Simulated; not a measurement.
System: YNi2B2C.

Space group I4/mmm; the calculation finds a residual pressure of about −6 GPa at this fixed cell; computed without spin polarisation. The cell comes from a database of computed structures, not from a measurement.

```
CELL_PARAMETERS angstrom
3.54879 0.00000 0.00000
0.00000 3.54879 0.00000
0.00000 0.00000 10.37251
ATOMIC_POSITIONS crystal
Y 0.50000 0.50000 0.00000
Y 0.00000 0.00000 0.50000
Ni 0.00000 0.50000 0.25000
Ni 0.50000 0.00000 0.75000
Ni 0.50000 0.00000 0.25000
Ni 0.00000 0.50000 0.75000
B 0.00000 0.00000 0.14390
B 0.50000 0.50000 0.64390
B 0.50000 0.50000 0.35610
B 0.00000 0.00000 0.85610
C 0.00000 0.00000 0.00000
C 0.50000 0.50000 0.50000
```

Computed with DFT PBEsol, scalar-relativistic, plane waves, PAW.

**Which states lie at the band edges, or at the Fermi level if it is a metal?**

The calculation finds no gap at the Fermi level. The states at the Fermi level: Ni 3d (45 %), Y 4d (20 %) and B 2p (20 %) by Löwdin projection on a minimal orbital set; in space Ni about 65 %, Y about 15 %, B about 10 % and C about 10 %.

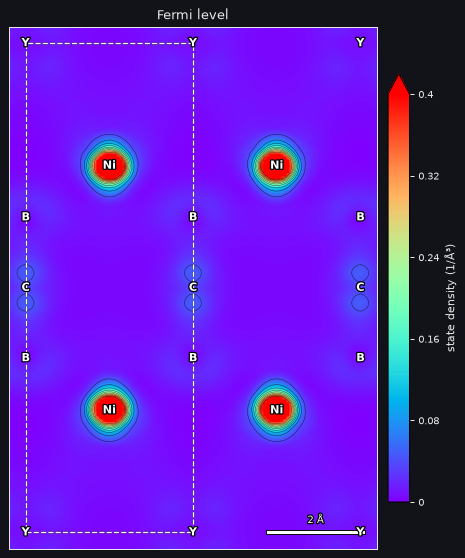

Computed densities of these states (window −0.25 to +0.25 eV about the Fermi level) on the (010) plane of the conventional cell.

In a PAW calculation such maps are meaningful between the atoms, not at the nuclei.

Time and hardware: of two timed runs behind this (inputs of 6 atoms), the shorter took 16 s of wall time and the longer 81 s, on 2 threads of Arm Neoverse N1. Launch command: `dft run input.yaml --threads 2 --pin off --max-ram 4096MiB --backend cpu --events-out ev --progress --plain --runs-dir out`. The hosts were shared, and the program was a development build.
